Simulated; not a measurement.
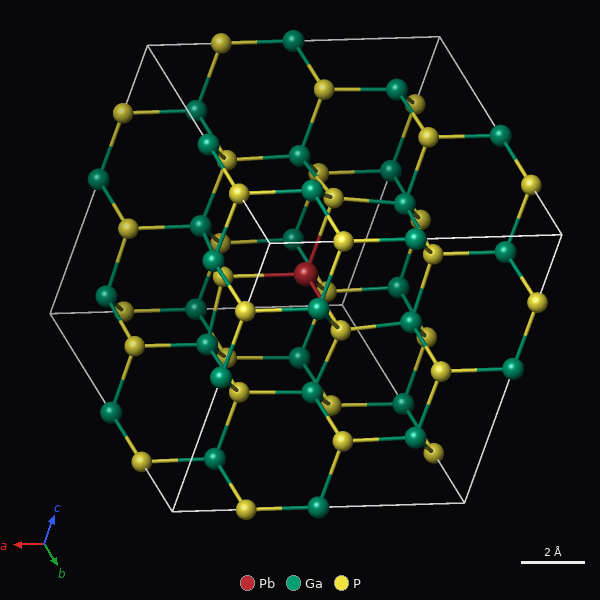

The figure gives a ball-and-stick picture of the atoms, viewed from a general direction. The wireframe shows the supercell. The host is GaP, in a cell of 32 sites, and the cell carries a charge of -1.

Question: Which defect is modelled here, and what are its neighbours?

Answer: Lead on a gallium site (a substitutional impurity). It is bonded to four P in a tetrahedral arrangement at about 2.7 Å.

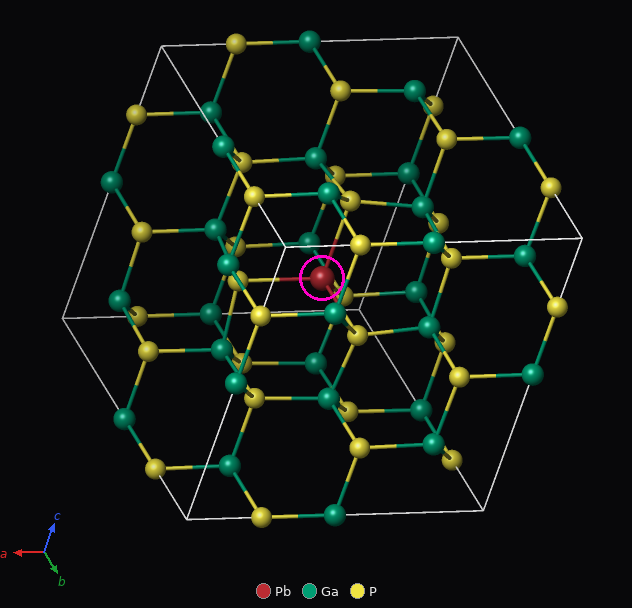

The same cell with a ring at the defect's site.

The atoms were relaxed in the host's cell with DFT PBEsol, scalar-relativistic, plane waves, PAW.

The PBEsol relaxation behind this (32 atoms in its input) took 20 s on 8 threads of Arm Neoverse V1, with a peak memory of 1.4 GiB. The machine was shared, and the program was a development build.
